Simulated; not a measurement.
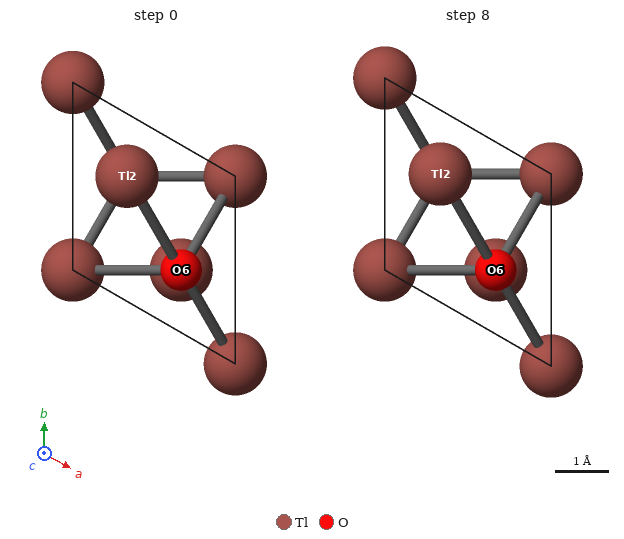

The structure of solid Tl2O (built on the database type) before (left) and after (right) a relaxation, at one scale.

Style: ball-and-stick. Shown: the conventional cell (3 times the calculation's cell), along the c axis. Lengths and directions refer to the drawn axes.

Case: structure listed in a database for this formula (R-3m, No. 166).

Theory: DFT PBE, scalar-relativistic, plane waves, PAW.

The input:
```yaml
crystal:
  lattice:
    - [1.7706334664, 1.0222757084, 13.1249119044]
    - [-1.7706334664, 1.0222757084, 13.1249119044]
    - [0.0, -2.0445514169, 13.1249119044]
  atoms:
    - { symbol: Tl, position: [0.71138073, 0.71138073, 0.71138073] }
    - { symbol: Tl, position: [0.28861927, 0.28861927, 0.28861927] }
    - { symbol: Tl, position: [0.12151282, 0.12151282, 0.12151282] }
    - { symbol: Tl, position: [0.87848718, 0.87848718, 0.87848718] }
    - { symbol: O, position: [0.41649133, 0.41649133, 0.41649133] }
    - { symbol: O, position: [0.58350867, 0.58350867, 0.58350867] }
basis:
  ecutwfc: 420
kpoints:
  mp_grid: { grid: [12, 12, 12] }
hamiltonian:
  xc: pbe
scf:
  occupations: { method: gaussian, width: 0.02 }
output:
  forces: true
  stress: true
  eigenvalues: true
relax:
  adjacent_minimum: "off"
  f_tol: 0.01
  max_steps: 80
  cell: { stress_tol: 0.05 }
```

Command:
```bash
dft run input.yaml --threads 1 --pin off --max-ram 2560MiB --backend cpu --events-out ev --progress --plain --runs-dir out
```

**What changed between the two?**

Over 6 accepted moves (8 points after the start) the energy falls by 45.0 meV per cell of the calculation. Largest force component: 0.18 eV/Å at the start, 0.0011 eV/Å at the end. The pressure goes from 1.99 to 0.00 GPa. At 2 points the geometry stayed and the basis and grid were re-selected for the new cell (energy shift of 12.1 meV per cell of the calculation at most each time). The largest moves relative to the cell, 0.026 Å, are those of Tl1 and Tl2. Tl1 goes along +c. Largest moves by element: Tl 0.026 Å, O 0.007 Å. Cell: a = b 3.541 → 3.625 Å (+2.4 %), c 39.375 → 39.813 Å (+1.1 %). Volume +6.0 %. Among the contacts that change: Tl1–O5 2.544 → 2.582 Å. The space group stays R-3m (No. 166). Cost: 7.4 min on 1 thread of Arm Neoverse V2 (shared host), peak memory 0.94 GiB.
